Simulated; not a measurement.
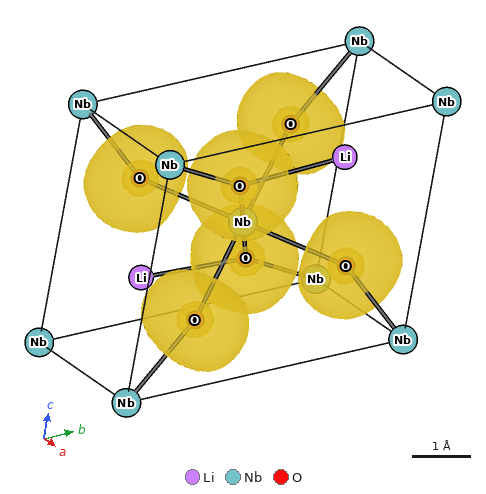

*LiNbO₃. Isosurface of the ELF at 0.65 (yellow), seen slightly off an axis. Core shells and regions of very low density are left out. Sticks mark near contacts.*

Space group P1; changed on purpose from its base cell (all Li atoms moved +0.125 Å, as atom 1 towards its neighbour atom 5 (O) at 2.800 A); not relaxed (largest force 0.4 eV/Å).

Level of theory: DFT r2SCAN, scalar-relativistic, plane waves, PAW.

Core electrons are frozen (PAW), and the valence fields are smoothed inside the atomic spheres.

```xyz
10
Lattice="-2.5924 4.4901 0.0000 2.5924 4.4901 0.0000 0.0000 2.9934 -4.5628" Properties=species:S:1:pos:R:3 pbc="T T T"
Li   -0.0281    3.0602   -1.2425
Li   -0.0281    9.0471   -3.5240
Nb    0.0000    0.0000    0.0000
Nb    0.0000    5.9869   -2.2814
O    -0.6301    4.4901   -3.4221
O     1.6112    6.1896   -3.4221
O    -0.9812    7.2809   -3.4221
O     0.6301    7.4836   -1.1407
O    -1.6112    5.7841   -1.1407
O     0.9812    4.6929   -1.1407
```

Q: Where are the electrons localised?

A: At this value the surface marks out six regions wrapped around O (the valence shell of each), counted in one cell of 10 atoms. Any copies at cell faces, edges or corners count once.

Values along some short contacts:
Li–O (1.89 Å): the ELF peaks at about 0.85 in the valence shell of O, 0.6 Å from its nucleus, and falls to about 0.05 next to Li: an ionic contact with no shared pair. Nb–O (1.98 Å): the ELF peaks at about 0.80 in the valence shell of O, 0.6 Å from its nucleus, and drops to about 0.25 between the two atoms; no localised pair shows between them.

Timing: the r2SCAN single point behind this (10 atoms in its input) took 41 s of wall time on 2 threads of Intel Xeon Platinum 8488C (Sapphire Rapids), with a peak memory of 0.94 GiB. Launch command: `dft run input.yaml --threads 2 --pin off --max-ram 5120MiB --backend cpu --events-out ev --progress --plain --runs-dir out`. The host was shared, and the program was a development build.
